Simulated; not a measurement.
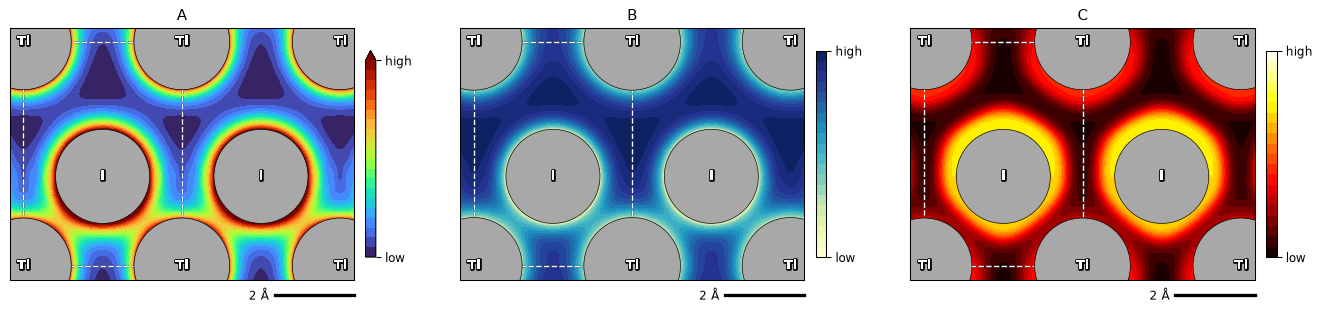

TlI: 3 fields on the (101̄) plane of the conventional cell, with unlabelled colour scales. Grey discs cover the atomic cores.

Space group Pm; not relaxed (largest force 0.9 eV/Å); computed pressure about 3 GPa in this cell.

The calculation used DFT LDA+D3(BJ), scalar-relativistic, plane waves, PAW.

> Which field does each panel show? The fields are: electron localisation function, electrostatic potential energy of an electron and valence pseudo-density.

Panel A: valence pseudo-density. Panel B: electrostatic potential energy of an electron (low next to the atoms, rising into the space between them). Panel C: electron localisation function. From the grid: Tl–I (3.01 Å): ρ is about 0.26 e/Å³ halfway; the ELF is about 0.30 at the midpoint.

Run time: the LDA+D3(BJ) single point behind this (2 atoms in its input) took 50 s (wall time) on one thread of Arm Neoverse N1, with a peak memory of 0.46 GiB. The host was shared, and the program was a development build.
